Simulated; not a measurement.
**SiO2: density, localisation and related maps**

Input

```
crystal:
  lattice:
    - [6.9956264444, 0.0, 0.0]
    - [0.0, 6.8752235294, 0.0]
    - [0.0, 0.0, 6.995649629]
  atoms:
    - { symbol: Si, position: [0.5001496305, 0.500072378, 0.4459648293] }
    - { symbol: Si, position: [-0.0001496305, 0.499927622, 0.9459648293] }
    - { symbol: Si, position: [0.4998503695, 1.000072378, 0.0540351707] }
    - { symbol: Si, position: [1.0001496305, -7.2378e-05, 0.5540351707] }
    - { symbol: Si, position: [0.6959628742, 0.7501323057, 0.7499703917] }
    - { symbol: Si, position: [0.8040371258, 0.2498676943, 0.2499703917] }
    - { symbol: Si, position: [0.3040371258, 0.2501323057, 0.7500296083] }
    - { symbol: Si, position: [0.1959628742, 0.7498676943, 0.2500296083] }
    - { symbol: O, position: [0.5625260803, 0.6832170443, 0.5747792852] }
    - { symbol: O, position: [0.9374739197, 0.3167829557, 0.0747792852] }
    - { symbol: O, position: [0.4374739197, 0.1832170443, 0.9252207148] }
    - { symbol: O, position: [0.0625260803, 0.8167829557, 0.4252207148] }
    - { symbol: O, position: [0.175229912, 0.0670367993, 0.6875109965] }
    - { symbol: O, position: [0.324770088, 0.9329632007, 0.1875109965] }
    - { symbol: O, position: [0.824770088, 0.5670367993, 0.8124890035] }
    - { symbol: O, position: [0.675229912, 0.4329632007, 0.3124890035] }
    - { symbol: O, position: [0.0622516693, 0.6828091442, 0.0751144184] }
    - { symbol: O, position: [0.4377483307, 0.3171908558, 0.5751144184] }
    - { symbol: O, position: [0.9377483307, 0.1828091442, 0.4248855816] }
    - { symbol: O, position: [0.5622516693, 0.8171908558, 0.9248855816] }
    - { symbol: O, position: [0.6748785565, 0.0669353244, 0.1877084329] }
    - { symbol: O, position: [0.8251214435, 0.9330646756, 0.6877084329] }
    - { symbol: O, position: [0.3251214435, 0.5669353244, 0.3122915671] }
    - { symbol: O, position: [0.1748785565, 0.4330646756, 0.8122915671] }
basis:
  ecutwfc: 420
kpoints:
  mp_grid: { grid: [4, 4, 4] }
  band_path:
    path:
      - [[0.0, 0.0, 0.0], [0.0, -0.5, 0.0], [-0.5, -0.5, 0.0], [-0.5, 0.0, 0.0], [0.0, 0.0, 0.0], [0.0, 0.0, -0.5], [0.0, -0.5, -0.5], [-0.5, -0.5, -0.5], [-0.5, 0.0, -0.5], [0.0, 0.0, -0.5]]
      - [[0.0, -0.5, 0.0], [0.0, -0.5, -0.5]]
      - [[-0.5, 0.0, 0.0], [-0.5, 0.0, -0.5]]
      - [[-0.5, -0.5, 0.0], [-0.5, -0.5, -0.5]]
    npoints: 10
hamiltonian:
  xc: lda
scf:
  occupations: { method: gaussian, width: 0.02 }
  n_extra_bands: 60
output:
  forces: true
  stress: true
  eigenvalues: true
  populations: true
  dos: { projected: true, de: 0.02, nscf_kmesh: { grid: [6, 6, 6] } }
  bader: false
  write_density: true
  write_potential: true
  elf: true
  volumetric_format: npy
```

Run with:

```sh
dft run input.yaml --threads 4 --pin off --max-ram 10240MiB --backend cpu --events-out ev --progress --plain --runs-dir out
```

Space group P4₁2₁2 (the run itself found P212121).

Computed with an electronic-structure code, DFT LDA, scalar-relativistic, plane waves, PAW.

The density is the valence pseudo-density of a PAW calculation; it isn't the true density close to the nuclei.

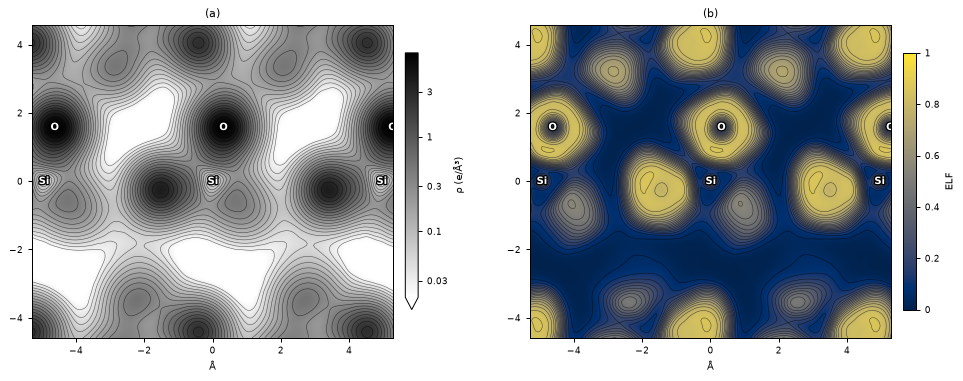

Figure 1. (a) valence pseudo-density; (b) electron localisation function on the (111) plane of the calculation cell.

Question: Interpret the plot.

Answer:
- The section cuts through Si and O sites.
- Atoms just off the plane (Si, 0.4 Å away and O, 0.4 Å away) can leave unmarked features too.
- Si–O (1.61 Å): ρ is about 1.3 e/Å³ halfway; the ELF peaks at about 0.85 between the atoms (a polar covalent bond).
- Between the atoms the lowest density in this plane is 0.006 e/Å³.
- The ELF also peaks beside O, away from the bonds: lone-pair regions.

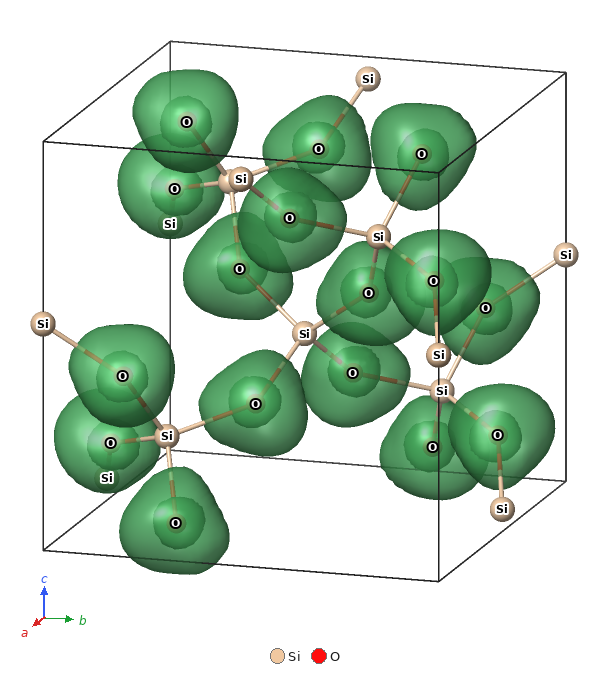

Figure 2. Isosurface of the ELF at 0.75 (green), seen slightly off an axis. Core shells and regions of very low density are left out. Sticks mark near contacts.

Question: Identify the bonds, lone pairs and shells in this picture.

Answer: The surface consists of 16 regions on O in which the atom's valence shell and bonds are merged, counted in one cell of 24 atoms. Regions shared between cells count once.

Question: Does the calculation make it a metal, or give it a gap?

Answer: It is gapped, with a Kohn–Sham gap of 5.5 eV at the computed k-points, an upper bound to the gap of this method.

The LDA single point behind this (24 atoms in its input) took 5.7 min on 4 threads of Intel Xeon at 2.5 GHz (Skylake/Cascade Lake), with a peak memory of 3.3 GiB. The host was shared with other jobs. The program was a development build.
